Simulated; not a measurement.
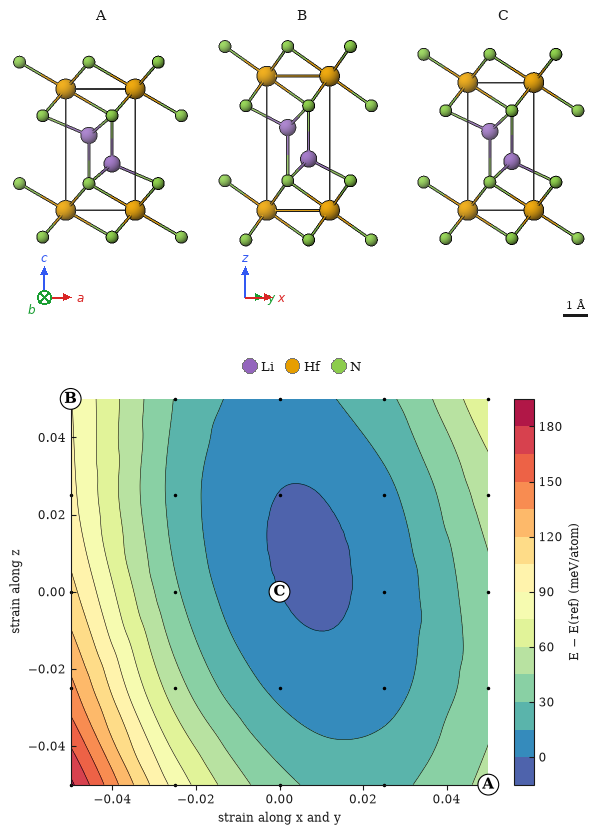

A scan of crystalline Li₂HfN₂ (P-3m1): the cell is strained equally along x and y and separately along z, with the atoms kept at their fractional coordinates. x, y and z are the Cartesian axes of the input. The map is interpolated between the computed points (dots). The lettered frames are marked on it. Style: ball-and-stick. Shown: the cell of the calculation, along the b axis.

The calculation used DFT PBE, scalar-relativistic, plane waves, PAW. Settings: plane-wave cutoff 420 eV; k-point mesh 9 × 9 × 6; occupations gaussian; smearing width 0.05 eV; no spin polarisation. Energies (free energies at the smearing named) are counted from the cell as listed in its source, which wasn't relaxed.

### Where is the lowest point of the map, and what else does it tell?

In pairs of (strain along x and y; strain along z): the lowest computed point lies at (0.000, 0.025) (−0.2 meV/atom), the highest at (−0.050, −0.050) (183.4 meV/atom). The valley is tilted: raising the in-plane strain is made harder by raising the strain along z. Over the ranges scanned the energy rises more along the first axis, the in-plane strain. The pressure runs from −16.2 GPa at (0.050, 0.050) to 42.5 GPa at (−0.050, −0.050). The frames lie at A (0.050, −0.050): 48.9 meV/atom, B (−0.050, 0.050): 90.8 meV/atom, C (0.000, 0.000): 0.0 meV/atom.

The computed points:

Rows: strain along x and y; columns: strain along z; values in meV/atom.

|  | −0.050 | −0.025 | 0.000 | 0.025 | 0.050 |
| --- | --- | --- | --- | --- | --- |
| −0.050 | 183.4 | 139.5 | 110.1 | 94.2 | 90.8 |
| −0.025 | 85.2 | 52.2 | 32.6 | 25.2 | 29.2 |
| 0.000 | 35.1 | 11.5 | 0.0 | −0.2 | 9.9 |
| 0.025 | 25.3 | 9.6 | 5.0 | 10.8 | 26.0 |
| 0.050 | 48.9 | 40.1 | 41.4 | 52.2 | 71.7 |

Cost: 25 of the runs behind this (PBE single point; inputs of 5 atoms) needed 3.6 to 4.5 s of wall time each (median 3.9 s), on one thread (processor not recorded). The program was a development build.
